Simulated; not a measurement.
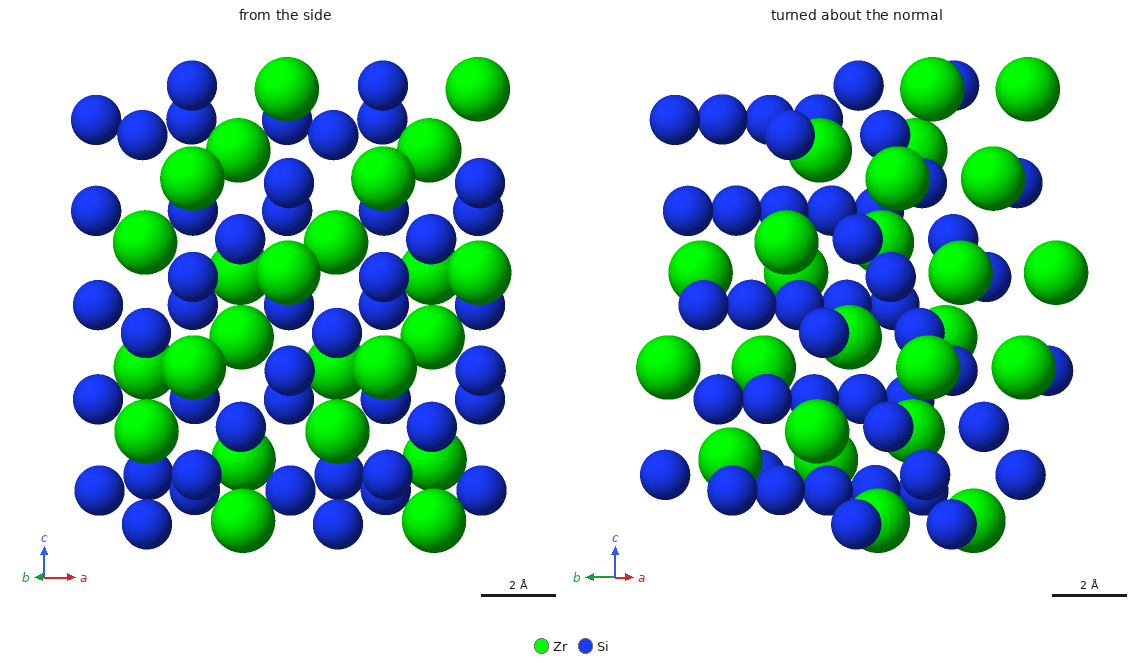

A spheres-only picture of a periodic slab, seen from the side and turned about the normal. The surface normal points up in side views; the vacuum is left out. 2×1 cells are drawn in the plane, with atoms at the edges repeated.

The cell holds 10 Zr, 20 Si. The slab was cut from bulk ZrSi2 (Cmcm).

Are the two faces alike, and what ends them?

The top face ends in Si and Zr, the bottom face in Si and Zr. The two faces are alike.

Read the thickness off the scale bar.

About 12 Å from the lowest to the highest atom.

Which crystal face is exposed?

(1 1 1).

Setup: unnamed code, DFT PBEsol, scalar-relativistic, plane waves, PAW; a 420 eV plane-wave basis, k-grid 7×5×1, Gaussian smearing of 0.1 eV, no spin polarisation.

State the work functions.

3.99 eV on both faces.

The structure was taken from a structure based on an entry of the Crystallography Open Database, from which, or from its relaxed cell, a slab was cut. The atoms were relaxed in a fixed cell with the program, DFT PBEsol, scalar-relativistic, plane waves, PAW.

Cost: the PBEsol relaxation behind this (30 atoms in its input) took 13 min (wall time) on 4 threads of Arm Neoverse V2, with a peak memory of 3.8 GiB. The host was shared, so the time is rough. The program was a development build.
